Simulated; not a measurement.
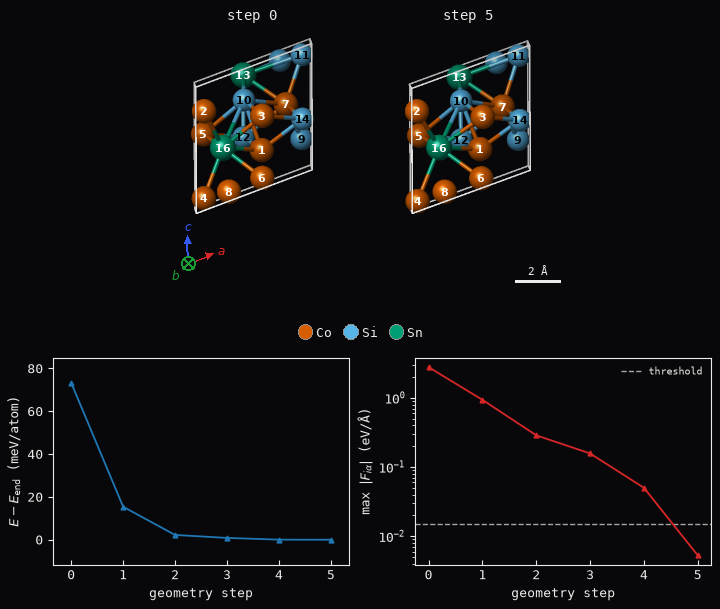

First and last geometry of a relaxation of solid Co₄Si₃Sn (set up in P1), with the history of the run. The picture is a ball-and-stick view of the cell of the calculation, reduced to other axes, seen from a free direction. Lengths and directions refer to the drawn axes.

Case: 2 of 8 Si sites taken by Sn, cell and atoms relaxed.

The calculation used an electronic-structure code, DFT PBEsol, scalar-relativistic, plane waves, PAW.

Input
```yaml
crystal:
  lattice:
    - [-4.5246315092, 4.5246315092, 0.0]
    - [0.0, 4.5246315092, -4.5246315092]
    - [-4.5246315092, 0.0, -4.5246315092]
  atoms:
    - { symbol: Co, position: [0.5725542833, 0.5725542833, 0.2823371501] }
    - { symbol: Co, position: [0.0725542833, 0.0725542833, 0.7823371501] }
    - { symbol: Co, position: [0.0725542833, 0.7823371501, 0.5725542833] }
    - { symbol: Co, position: [0.5725542833, 0.2823371501, 0.0725542833] }
    - { symbol: Co, position: [0.7823371501, 0.5725542833, 0.5725542833] }
    - { symbol: Co, position: [0.2823371501, 0.0725542833, 0.0725542833] }
    - { symbol: Co, position: [0.5725542833, 0.0725542833, 0.5725542833] }
    - { symbol: Co, position: [0.0725542833, 0.5725542833, 0.0725542833] }
    - { symbol: Si, position: [0.9211090746, 0.9211090746, 0.2366727763] }
    - { symbol: Si, position: [0.4211090746, 0.4211090746, 0.7366727763] }
    - { symbol: Si, position: [0.4211090746, 0.7366727763, 0.9211090746] }
    - { symbol: Si, position: [0.9211090746, 0.2366727763, 0.4211090746] }
    - { symbol: Sn, position: [0.7366727763, 0.9211090746, 0.9211090746] }
    - { symbol: Si, position: [0.2366727763, 0.4211090746, 0.4211090746] }
    - { symbol: Si, position: [0.9211090746, 0.4211090746, 0.9211090746] }
    - { symbol: Sn, position: [0.4211090746, 0.9211090746, 0.4211090746] }
basis:
  ecutwfc: 420
kpoints:
  mp_grid: { grid: [8, 8, 8] }
hamiltonian:
  xc: pbesol
scf:
  occupations: { method: gaussian, width: 0.1 }
output:
  forces: true
  stress: true
  eigenvalues: true
relax:
  adjacent_minimum: "off"
  f_tol: 0.015
  max_steps: 60
  cell: { stress_tol: 0.15 }
```

Launched with:
```bash
dft run input.yaml --threads 2 --pin off --max-ram 5120MiB --backend cpu --events-out ev --progress --plain --runs-dir out
```

What do the curves and the structures tell?

Answer. The run was cut off at its time limit before it had confirmed the relaxation, so the last structure need not be the relaxed one. Co4 moves most relative to the cell: 0.17 Å along [−3 0 −2]. Largest moves by element: Co 0.17 Å, Si 0.08 Å, Sn 0.06 Å. The drawn cell changes as follows: a 6.399 → 6.462 Å (+1.0 %), b 6.399 → 6.422 Å (+0.4 %), c 6.399 → 6.348 Å (−0.8 %), β 60.0° → 60.5°, γ 60.0° → 60.6°; the volume changes by +1.3 %. Near-neighbour distances that change, for instance: Co2–Si12 2.486 → 2.709 Å, Co4–Sn16 2.486 → 2.663 Å, Co5–Si11 2.486 → 2.657 Å, Co6–Sn13 2.374 → 2.530 Å. The space group stays P1 (No. 1). The energy falls by 73.3 meV per atom in 5 geometry steps. The largest force component goes from 2.8 to 0.0053 eV/Å. Pressure: 3.90 GPa at the start and 0.01 GPa at the end. Cost: 15 min on 2 threads of AMD EPYC 9R45 96-Core Processor (Zen 5), on a shared host, peak memory 3.6 GiB.

```
step  E − E(0), meV/atom  largest force component, eV/Å  pressure, GPa  volume, Å³/atom
   0                0.00                         2.7770           3.90           11.579
   1              -57.88                         0.9360          -0.40           11.722
   2              -71.05                         0.2872           1.40           11.639
   3              -72.42                         0.1571          -1.22           11.809
   4              -73.24                         0.0501          -0.06           11.737
   5              -73.27                         0.0053           0.01           11.733
```

Limits of the set-up: an element that often carries a moment was run without spin polarisation.
